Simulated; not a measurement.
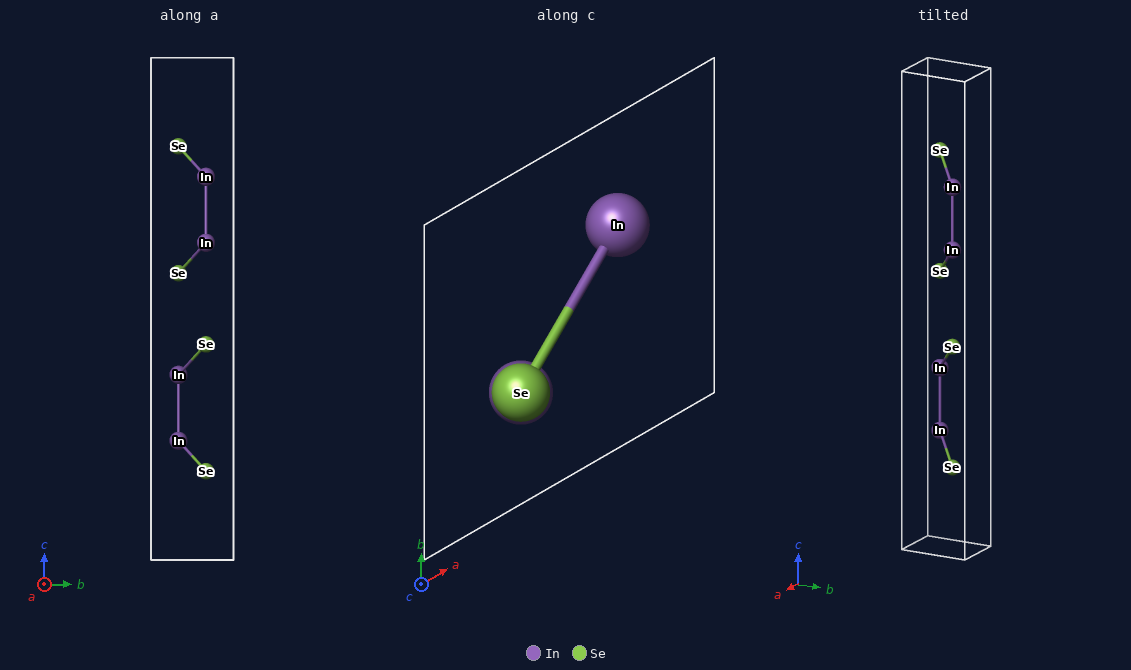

Structure drawing (ball-and-stick), viewed along the a axis, along the c axis and slightly off an axis. One simulation cell is framed, with atoms on its boundary repeated.

The material is InSe. Content of the cell: 4 In, 4 Se (Z = 4). Each In atom has three Se and one In in a distorted tetrahedral arrangement around it. Around each Se lie three In in a trigonal pyramidal arrangement. The bonds build InSe layers parallel to (001).

Starting structure: a structure as deposited in the Crystallography Open Database. The cell was then strained or its atoms displaced on purpose. A calculation with the program used it as input.

Timing: a run of the PBE+D3(BJ) single point behind this took 25 s of wall time on 2 threads of Arm Neoverse V1. Shared host; development build.
